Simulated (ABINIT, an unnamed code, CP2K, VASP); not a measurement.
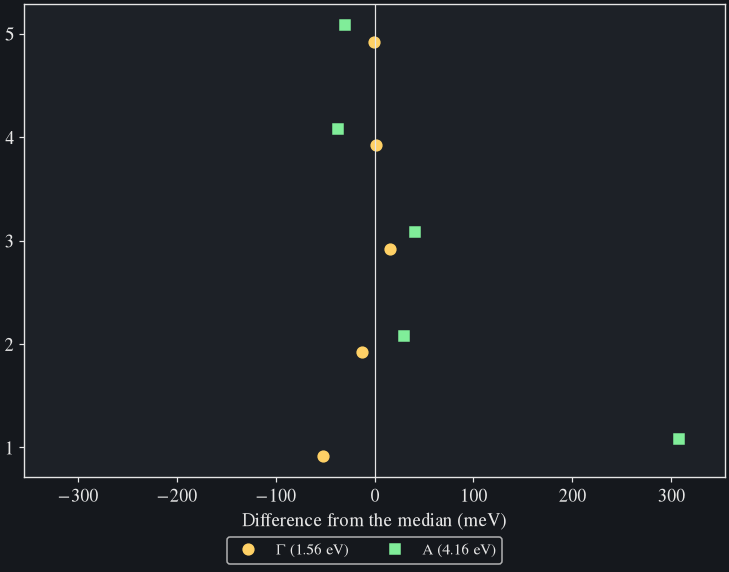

Lowest conduction level at each named k point, counted from the valence-band top at A, for La₂O₃, space group P1, 5 atoms in the cell, atoms moved at random, drawn with an rms of 0.05 Å; a = 6.27 Å, b = 6.27 Å, c = 3.30 Å, α = 90.00°, β = 90.00°, γ = 120.00°. Five runs by four programs used PBE (no spin polarisation, no spin-orbit coupling) on the same cell and 5×5×8 k mesh. The plot shows each result less the median of the plane-wave and all-electron runs, which the legend gives. In reduced coordinates of the cell that was run, A is (0, 0, 0.5).

**The programs are ABINIT, the unnamed code, unnamed-code LAPW, CP2K and VASP. Which number lies farthest out, and which program is it likely to be?**

Number 1, off by +308 meV at A; it is CP2K (local basis). The numbers: 1 CP2K; 2 ABINIT; 3 VASP; 4 the unnamed code; 5 unnamed-code LAPW.

The plane-wave and all-electron programs (unnamed code, VASP, unnamed-code LAPW and ABINIT) agree within 78 meV at these points. CP2K departs by up to +308 meV (at A).

| program | kind | valence electrons | Γ (eV) | A (eV) |
| --- | --- | --- | --- | --- |
| CP2K | local basis | 40 | 1.508 | 4.468 |
| ABINIT | plane waves | 40 | 1.547 | 4.190 |
| VASP | plane waves | 40 | 1.576 | 4.201 |
| unnamed code | plane waves | 40 | 1.561 | 4.123 |
| unnamed-code LAPW | all-electron | – | 1.559 | 4.130 |

Settings. GTH_POTENTIALS La GTH-PBE-q11; POTENTIAL_UZH O GTH-PBE-q6; TZVP-MOLOPT-SR-GTH, TZVP-MOLOPT-PBE-GTH basis, Fermi-Dirac smearing of 0.05 eV (CP2K). JTH PAW PBE v2.0, 626 eV cutoff, Fermi-Dirac smearing of 0.05 eV (ABINIT 10.8.3 (patched build)). VASP PAW PBE potentials, release 64 (La, O), 520 eV cutoff, Fermi-Dirac smearing of 0.05 eV (VASP 6.6.1). Unnamed-code PAW, 420 eV cutoff, Fermi-Dirac smearing of 0.05 eV (unnamed code). all-electron LAPW, Fermi-Dirac smearing of 0.05 eV (unnamed code).

Spin-orbit coupling is left out, which matters for La. Semilocal functionals put the empty 4f levels of La too low. LDA, GGA and most meta-GGA functionals understate gaps. The cell comes from a database of computed structures, and whether it is the stable form of this composition wasn't checked. CP2K: the basis of atomic orbitals isn't converged, which shifts gaps and empty levels.

Wall time of the runs with 5 atoms in the input: PBE single point in the unnamed code (2 runs), 32 to 81 s each on 2 to 4 threads. They ran on various Arm Neoverse and Intel Xeon processors. Each time covers all that its run computed. The hosts were shared, so the times are rough. The unnamed code was a development build.
